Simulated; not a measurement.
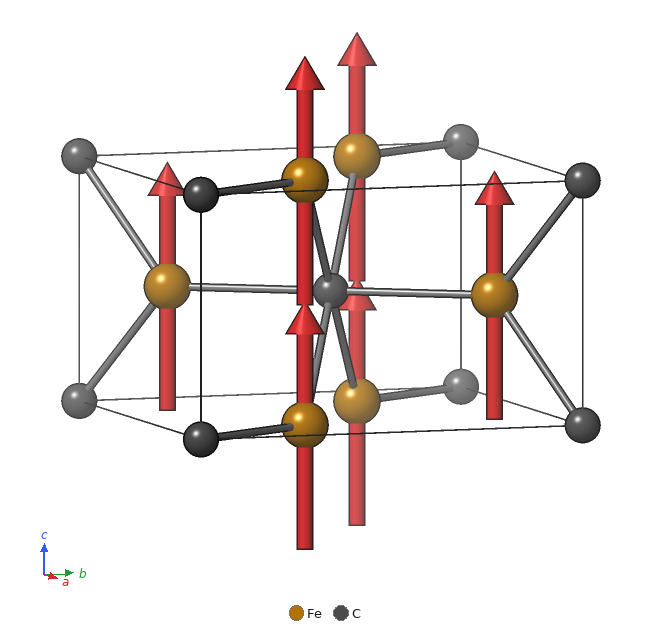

Ball-and-stick drawing of the structure, looking slightly off an axis. The lines enclose the simulation cell; boundary atoms appear with their images. Arrows are the site magnetic moments above 0.25 μB (those induced on non-metal atoms are left out); longer means larger, and red and blue are up and down (without spin-orbit coupling the axis itself is arbitrary).

This is the state reached for Fe2C. Theory: DFT PBEsol, scalar-relativistic, plane waves, PAW. Numerical settings: a cutoff energy of 420 eV, k-mesh 8×8×12, Gaussian smearing of 0.1 eV, collinear spins.

What do the arrows say about the order?

Answer. Ferromagnetic (within this cell). Site moments: 4 Fe +1.3 μB. The net spin moment of the whole cell is 5.5 μB.

The model was built from an entry, possibly a prediction, of the Crystallography Open Database. It was relaxed at fixed volume with DFT PBEsol, scalar-relativistic, plane waves, PAW.

At this level of theory the run's own cell isn't at rest (compressed, at 8 GPa), so its distances can differ from those at equilibrium, the more so the softer the solid, and its magnetic state may change on relaxation.

Cost: a run of the PBEsol fixed-volume relaxation behind this (6 atoms in its input) took 6.1 min of wall time on 2 threads of Intel Xeon at 2.5 GHz (Skylake/Cascade Lake), with a peak memory of 0.89 GiB. Command: `dft run input.yaml --threads 2 --pin off --max-ram 5120MiB --backend cpu --events-out ev --progress --plain --runs-dir out`. The host was shared, and the program was a development build.
